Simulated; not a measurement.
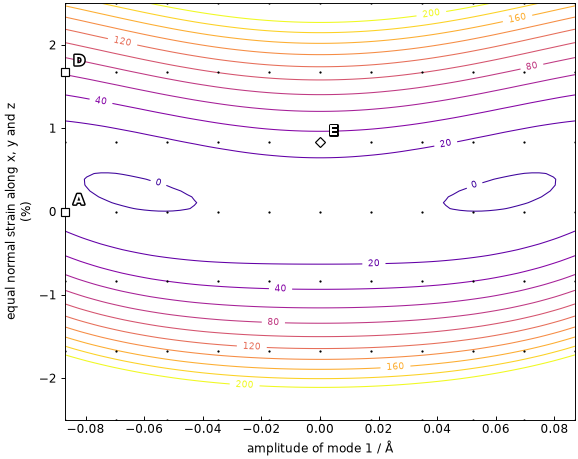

TiO2 (P4_2/mnm, No. 136; 6 atoms in the cell). The energy is mapped over a normal mode and a strain (zone-centre modes of the 6-atom cell of this scan) (x along [1 0 0], y along [0 1 0], z along [0 0 1] of the conventional cell). The first coordinate is: amplitude of mode 1 (106i cm⁻¹), largest displacement in the unstrained cell; the second: equal normal strain along x, y and z. Nothing is relaxed (the pattern is fixed in fractional coordinates). Grid: 11 × 7 points; 42 points were computed and 35 follow by symmetry. Points are written as (first, second). All energies are given in meV per cell relative to the lowest grid point. Level of theory: DFT PBE, scalar-relativistic, plane waves, PAW. Settings: cutoff 520 eV, k-mesh 6×6×10 in the order of the run's cell vectors, gaussian smearing 0.05 eV, no spin polarisation.

The picture shows contour lines labelled in meV (none above 200), dots at the grid points, lettered points. Between grid points the surface is interpolated.

Q: Rank the lettered points by energy, lowest first.

A: A (9 meV), E (31 meV), D (62 meV).

PAW datasets: the set soft_1.

Time and hardware: the run behind this (6 atoms in its input) took 2.4 min of wall time on 4 threads of Arm Neoverse V2. Launch command: `dft run input.yaml --threads 4 --pin off --max-ram 8192MiB --backend cpu --events-out ev --progress --plain --runs-dir out`. The host was shared, so the time is rough. The program was a development build.
